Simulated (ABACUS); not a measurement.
## Electronic-structure run of Te (part 2 of 2)

Continued. System: Te (P3₁21, 3 atoms in the cell). Method: Kohn-Sham DFT of a periodic cell, LDA, PseudoDojo NC SR 0.4.1 LDA stringent, no spin polarisation (ABACUS 3.10.1); cutoff 1401.39 eV, 6×6×4 k-mesh, fermi-dirac of 0.05 eV. The structure derives from an entry of the Crystallography Open Database.

Geometry of the input (Å; fractional positions):
```
4.4540  0.0000  0.0000
-2.2270  3.8573  0.0000
0.0000  0.0000  5.9240
Te 0.7310  0.7310  0.0000
Te 0.2690  0.0000  0.3333
Te -0.0000  0.2690  0.6667
```

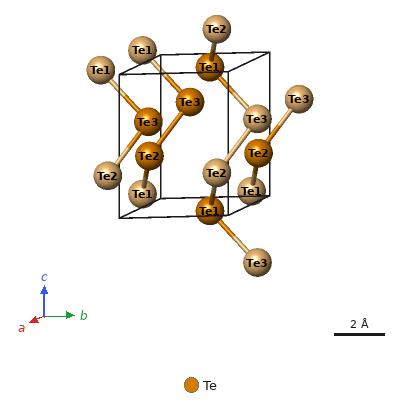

Fig. 1: The input geometry (ball-and-stick view of the cell of the calculation, seen slightly off an axis; neighbours outside the cell are drawn fainter; atoms are numbered from 1 in the order of the input).

## The program's output, continued
```
 PW ALGORITHM --------------- ION=   1  ELEC=   2--------------------------------

 Density error is 0.000924915178742
                          Error Threshold = 1.87802322213e-05
----------------------------------------------------------
     Energy           Rydberg                 eV
----------------------------------------------------------
 E_KohnSham     -1685.7332126601     -22935.5770000226
 E_Harris       -1685.6175455296     -22934.0032679770
 E_Fermi        0.7384250393         10.0467880798
----------------------------------------------------------

 PW ALGORITHM --------------- ION=   1  ELEC=   3--------------------------------

 Density error is 4.1792687073e-05
                          Error Threshold = 1.28460441492e-06
----------------------------------------------------------
     Energy           Rydberg                 eV
----------------------------------------------------------
 E_KohnSham     -1685.7333051042     -22935.5782577897
 E_Harris       -1685.8121518966     -22936.6510234349
 E_Fermi        0.7393133041         10.0588735426
----------------------------------------------------------

 PW ALGORITHM --------------- ION=   1  ELEC=   4--------------------------------

 Density error is 2.29454969793e-06
                          Error Threshold = 5.80453987125e-08
----------------------------------------------------------
     Energy           Rydberg                 eV
----------------------------------------------------------
 E_KohnSham     -1685.7333143847     -22935.5783840575
 E_Harris       -1685.7294191949     -22935.5253872815
 E_Fermi        0.7391725514         10.0569585043
----------------------------------------------------------

 PW ALGORITHM --------------- ION=   1  ELEC=   5--------------------------------

 Density error is 1.05263238724e-07
                          Error Threshold = 3.18687458046e-09
----------------------------------------------------------
     Energy           Rydberg                 eV
----------------------------------------------------------
 E_KohnSham     -1685.7333147500     -22935.5783890269
 E_Harris       -1685.7286072308     -22935.5143399429
 E_Fermi        0.7392111926         10.0574842445
----------------------------------------------------------

 PW ALGORITHM --------------- ION=   1  ELEC=   6--------------------------------

 Density error is 3.31518497161e-09
                          Error Threshold = 1.46198942673e-10
----------------------------------------------------------
     Energy           Rydberg                 eV
----------------------------------------------------------
 E_KohnSham     -1685.7333147728     -22935.5783893381
 E_KS(sigma->0) -1685.7332407692     -22935.5773824673
 E_Harris       -1685.7333596717     -22935.5790002189
 E_band         -251.8046595242      -3425.9781524791
 E_one_elec     -1268.0121958629     -17252.1909972276
 E_Hartree      595.6282929370       8103.9386739562
 E_xc           -219.5152652946      -2986.6584059887
 E_Ewald        -793.8339985450      -10800.6656463364
 E_entropy(-TS) -0.0001480072        -0.0020137416
 E_descf        0.0000000000         0.0000000000
 E_exx          0.0000000000         0.0000000000
 E_Fermi        0.7392184645         10.0575831841
----------------------------------------------------------

 charge density convergence is achieved
 final etot is -22935.578389 eV
 EFERMI = 10.057583184 eV
The vacuum level is 10.11416347 eV

 STATE ENERGY(eV) AND OCCUPATIONS    NSPIN == 1
 1/24 kpoint (Cartesian) = 0.0000 0.0000 0.0000 (3041 pws)
       1       -149.410      0.0138889
       2       -149.410      0.0138889
       3       -149.410      0.0138889
       4       -99.6840      0.0138889
       5       -99.6840      0.0138889
       6       -99.6815      0.0138889
       7       -99.6504      0.0138889
       8       -99.6487      0.0138889
       9       -99.6487      0.0138889
      10       -99.5083      0.0138889
      11       -99.5083      0.0138889
      12       -99.5082      0.0138889
      13       -27.2764      0.0138889
      14       -27.2764      0.0138889
      15       -27.2268      0.0138889
      16       -27.2229      0.0138889
      17       -27.2229      0.0138889
      18       -27.1548      0.0138889
      19       -27.1005      0.0138889
      20       -27.0987      0.0138889
      21       -27.0987      0.0138889
      22       -27.0707      0.0138889
      23       -27.0682      0.0138889
      24       -27.0682      0.0138889
      25       -27.0508      0.0138889
      26       -27.0267      0.0138889
      27       -27.0267      0.0138889
      28       -3.69163      0.0138889
      29      -0.419749      0.0138889
      30      -0.419749      0.0138889
      31        6.93015      0.0138889
      32        7.21025      0.0138889
      33        7.21025      0.0138889
      34        8.30046      0.0138889
      35        8.30046      0.0138889
      36        9.13661      0.0138889
      37        10.9620    1.93591e-10
      38        10.9620    1.93591e-10
      39        11.5509    1.48557e-15
      40        14.9547    4.04641e-45
      41        14.9547    4.04640e-45
      42        15.8099    1.50911e-52
      43        16.3513    2.99148e-57
      44        16.3513    2.99148e-57
      45        16.5753    3.38959e-59
      46        16.6133    1.58628e-59
      47        17.5472    1.22709e-67
      48        17.5472    1.22709e-67
      49        20.3486        0.00000
      50        20.3486        0.00000

 2/24 kpoint (Cartesian) = -0.037420 0.021604 0.0000 (3045 pws)
       1       -149.410      0.0833333
       2       -149.410      0.0833333
       3       -149.410      0.0833333
       4       -99.6840      0.0833333
       5       -99.6840      0.0833333
       6       -99.6815      0.0833333
       7       -99.6504      0.0833333
       8       -99.6487      0.0833333
       9       -99.6487      0.0833333
      10       -99.5083      0.0833333
      11       -99.5083      0.0833333
      12       -99.5082      0.0833333
      13       -27.2758      0.0833333
      14       -27.2750      0.0833333
      15       -27.2269      0.0833333
      16       -27.2227      0.0833333
      17       -27.2223      0.0833333
      18       -27.1553      0.0833333
      19       -27.1017      0.0833333
      20       -27.0983      0.0833333
      21       -27.0976      0.0833333
      22       -27.0713      0.0833333
      23       -27.0687      0.0833333
      24       -27.0675      0.0833333
      25       -27.0555      0.0833333
      26       -27.0268      0.0833333
      27       -27.0233      0.0833333
      28       -3.50633      0.0833333
      29      -0.486201      0.0833333
      30      -0.371631      0.0833333
      31        5.86595      0.0833333
      32        6.49638      0.0833333
      33        6.86859      0.0833333
      34        8.73705      0.0833333
      35        9.06631      0.0833333
      36        9.22174      0.0833333
      37        10.7361    1.06413e-07
      38        10.8532    1.02440e-08
      39        11.3930    2.09753e-13
      40        14.3170    8.39508e-39
      41        14.9467    2.84977e-44
      42        16.1690    6.87961e-55
      43        16.6559    4.06265e-59
      44        16.9070    2.67808e-61
      45        17.2954    1.13198e-64
      46        17.6059    2.27500e-67
      47        18.6672    1.37721e-76
      48        19.1181    1.66895e-80
      49        21.0418        0.00000
      50        21.3218        0.00000

 3/24 kpoint (Cartesian) = -0.074839 0.043208 0.0000 (3030 pws)
       1       -149.410      0.0833333
       2       -149.410      0.0833333
       3       -149.410      0.0833333
       4       -99.6840      0.0833333
       5       -99.6840      0.0833333
       6       -99.6815      0.0833333
       7       -99.6504      0.0833333
       8       -99.6487      0.0833333
       9       -99.6487      0.0833333
      10       -99.5083      0.0833333
      11       -99.5083      0.0833333
      12       -99.5082      0.0833333
      13       -27.2746      0.0833333
      14       -27.2724      0.0833333
      15       -27.2270      0.0833333
      16       -27.2222      0.0833333
      17       -27.2212      0.0833333
      18       -27.1561      0.0833333
      19       -27.1032      0.0833333
      20       -27.0975      0.0833333
      21       -27.0964      0.0833333
      22       -27.0720      0.0833333
      23       -27.0696      0.0833333
      24       -27.0665      0.0833333
      25       -27.0626      0.0833333
      26       -27.0274      0.0833333
      27       -27.0188      0.0833333
      28       -3.01961      0.0833333
      29      -0.813640      0.0833333
      30      -0.261713      0.0833333
      31        5.14609      0.0833333
      32        5.77537      0.0833333
      33        6.38065      0.0833333
      34        7.59763      0.0833333
      35        9.01918      0.0833333
      36        9.17752      0.0833333
      37        10.7742    4.96548e-08
      38        10.9325    2.09394e-09
      39        12.6895    1.14862e-24
      40        13.2653    1.14518e-29
      41        15.9024    1.42495e-52
      42        17.1298    3.10802e-63
      43        18.0003    8.53535e-71
      44        18.4105    2.33286e-74
      45        19.3466    1.72621e-82
      46        19.6661    2.89934e-85
      47        20.1248        0.00000
      48        21.1107        0.00000
      49        22.0245        0.00000
      50        22.0750        0.00000

 4/24 kpoint (Cartesian) = 0.11226 0.19444 0.0000 (3012 pws)
       1       -149.410      0.0416667
       2       -149.410      0.0416667
       3       -149.410      0.0416667
       4       -99.6840      0.0416667
       5       -99.6840      0.0416667
       6       -99.6815      0.0416667
       7       -99.6504      0.0416667
       8       -99.6487      0.0416667
       9       -99.6487      0.0416667
      10       -99.5083      0.0416667
      11       -99.5083      0.0416667
      12       -99.5082      0.0416667
      13       -27.2739      0.0416667
      14       -27.2712      0.0416667
      15       -27.2271      0.0416667
      16       -27.2220      0.0416667
      17       -27.2206      0.0416667
      18       -27.1563      0.0416667
      19       -27.1039      0.0416667
      20       -27.0972      0.0416667
      21       -27.0959      0.0416667
      22       -27.0722      0.0416667
      23       -27.0700      0.0416667
      24       -27.0660      0.0416667
      25       -27.0657      0.0416667
      26       -27.0277      0.0416667
      27       -27.0172      0.0416667
      28       -2.63933      0.0416667
      29       -1.16033      0.0416667
      30      -0.200114      0.0416667
      31        5.14347      0.0416667
      32        5.56507      0.0416667
      33        6.38793      0.0416667
      34        6.44449      0.0416667
      35        8.95036      0.0416667
      36        9.17026      0.0416667
      37        10.7761    2.39002e-08
      38        10.8362    7.18592e-09
      39        12.8713    1.51487e-26
      40        13.6488    2.67467e-33
      41        17.3011    5.04750e-65
      42        18.6566    8.49909e-77
      43        19.0576    2.79750e-80
      44        19.1282    6.81145e-81
      45        19.5093    3.33899e-84
      46        19.8190    6.80523e-87
      47        20.6376        0.00000
      48        21.4259        0.00000
      49        21.7091        0.00000
      50        22.0762        0.00000

 5/24 kpoint (Cartesian) = -0.037420 0.064813 0.0000 (3027 pws)
       1       -149.410      0.0833333
       2       -149.410      0.0833333
       3       -149.410      0.0833333
       4       -99.6840      0.0833333
       5       -99.6840      0.0833333
       6       -99.6815      0.0833333
       7       -99.6504      0.0833333
       8       -99.6487      0.0833333
       9       -99.6487      0.0833333
      10       -99.5083      0.0833333
      11       -99.5083      0.0833333
      12       -99.5082      0.0833333
      13       -27.2748      0.0833333
      14       -27.2731      0.0833333
      15       -27.2270      0.0833333
      16       -27.2223      0.0833333
      17       -27.2215      0.0833333
      18       -27.1559      0.0833333
      19       -27.1029      0.0833333
      20       -27.0976      0.0833333
      21       -27.0967      0.0833333
      22       -27.0718      0.0833333
      23       -27.0695      0.0833333
      24       -27.0666      0.0833333
      25       -27.0611      0.0833333
      26       -27.0266      0.0833333
      27       -27.0204      0.0833333
      28       -3.16608      0.0833333
      29      -0.623422      0.0833333
      30      -0.369004      0.0833333
      31        5.36725      0.0833333
      32        5.59387      0.0833333
      33        6.96037      0.0833333
      34        8.11071      0.0833333
      35        8.61591      0.0833333
      36        8.62058      0.0833333
      37        11.4460    7.25683e-14
      38        11.4963    2.65595e-14
      39        11.8167    4.37944e-17
      40        14.1825    1.23562e-37
      41        14.4160    1.15934e-39
      42        16.7982    2.35685e-60
      43        17.6662    6.80819e-68
      44        18.2843    2.91651e-73
      45        18.7035    6.65910e-77
      46        18.7220    4.60076e-77
      47        20.1998        0.00000
      48        20.6823        0.00000
      49        21.9991        0.00000
      50        22.0899        0.00000

 6/24 kpoint (Cartesian) = 0.11226 0.15123 0.0000 (3012 pws)
       1       -149.410       0.166667
       2       -149.410       0.166667
       3       -149.410       0.166667
       4       -99.6840       0.166667
       5       -99.6840       0.166667
       6       -99.6815       0.166667
       7       -99.6504       0.166667
       8       -99.6487       0.166667
       9       -99.6487       0.166667
      10       -99.5083       0.166667
      11       -99.5083       0.166667
      12       -99.5082       0.166667
      13       -27.2736       0.166667
      14       -27.2716       0.166667
      15       -27.2270       0.166667
      16       -27.2218       0.166667
      17       -27.2209       0.166667
      18       -27.1562       0.166667
      19       -27.1040       0.166667
      20       -27.0969       0.166667
      21       -27.0961       0.166667
      22       -27.0720       0.166667
      23       -27.0704       0.166667
      24       -27.0658       0.166667
      25       -27.0658       0.166667
      26       -27.0260       0.166667
      27       -27.0188       0.166667
      28       -2.67138       0.166667
      29      -0.961528       0.166667
      30      -0.397187       0.166667
      31        5.24542       0.166667
      32        5.47400       0.166667
      33        6.50986       0.166667
      34        7.00618       0.166667
      35        8.02947       0.166667
      36        8.17666       0.166667
      37        11.7135    6.89363e-16
      38        11.9962    2.41895e-18
      39        13.1599    1.88450e-28
      40        13.7430    1.62431e-33
      41        15.6186    8.30820e-50
      42        17.7980    9.76419e-69
      43        18.2971    4.51471e-73
      44        19.2715    1.55056e-81
      45        19.7364    1.42143e-85
      46        20.3060        0.00000
      47        20.4938        0.00000
      48        21.1085        0.00000
      49        21.6681        0.00000
      50        22.3023        0.00000

[... levels at 18 further k points ...]

------------------------------------------------------------------------------------------
 TOTAL-FORCE (eV/Angstrom)
------------------------------------------------------------------------------------------
                       Te1        -0.0328917710        -0.0569702185         0.0000000000
                       Te2         0.0657835419         0.0000000000         0.0000000000
                       Te3        -0.0328917710         0.0569702185         0.0000000000
------------------------------------------------------------------------------------------

----------------------------------------------------------------
 TOTAL-STRESS (KBAR)
----------------------------------------------------------------
       -17.9071772608         0.0000000000         0.0000000000
         0.0000000000       -17.9071772604         0.0000000000
        -0.0000000000         0.0000000000       -17.3344868188
----------------------------------------------------------------
 TOTAL-PRESSURE: -17.716280 KBAR

 --------------------------------------------
 !FINAL_ETOT_IS -22935.5783893380503287 eV
 --------------------------------------------
```
